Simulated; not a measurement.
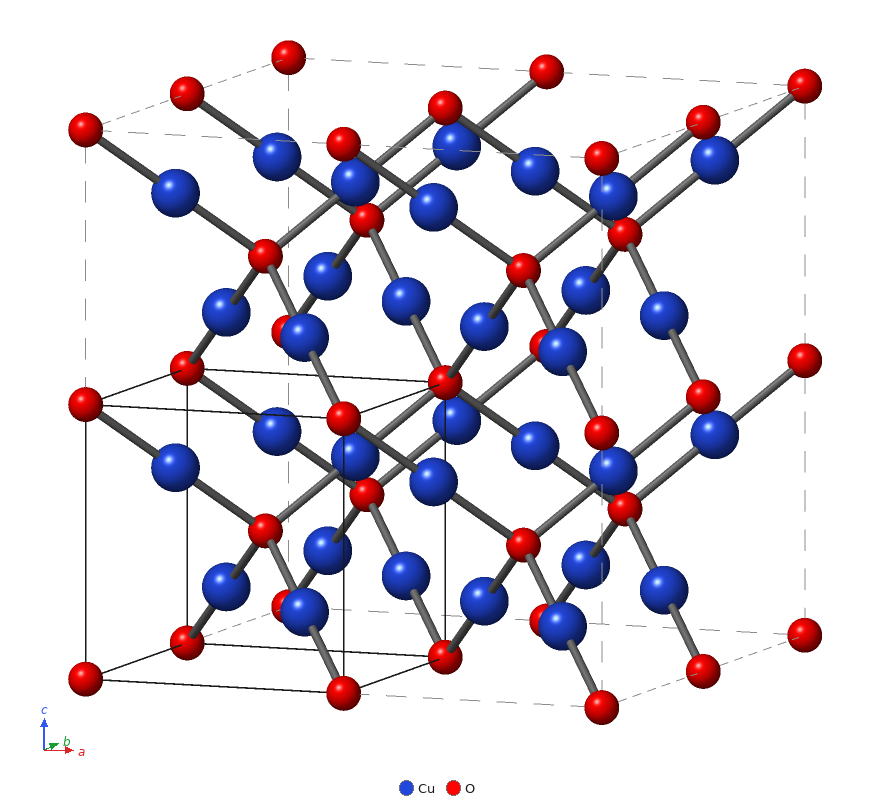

A ball-and-stick rendering, viewed slightly off an axis. A block of 2×2×2 cells is shown, with one conventional unit cell in solid outline. Cell: a = 4.229 Å, b = 4.229 Å, c = 4.229 Å, α = 90.00°, β = 90.00°, γ = 90.00°.

Formula: Cu$_{2}$O. The structure has Pn-3m (No. 224) symmetry and a primitive cubic lattice. The structure is of the kind named cuprite (Cu₂O) type. The cell has 6 atoms, namely 4 Cu, 2 O. The coordination shell of Cu holds two O in a linear arrangement at about 1.8 Å. O bonds to four Cu in a tetrahedral arrangement at about 1.8 Å. The bonds build a three-dimensional framework.

The structure was taken from a structure listed in the Materials Project. Earlier steps of the study, as a rule a relaxation of our own, may have changed the cell and positions, so they can lie some per cent off the listed ones. The program was used for an electronic-structure calculation on it.

Timing: the r2SCAN+rVV10 single point behind this (6 atoms in its input) took 17 s (wall time) on 2 threads of Intel Xeon Platinum 8259CL (Skylake/Cascade Lake), with a peak memory of 0.71 GiB. The host was shared, so the time is rough. The program was a development build.
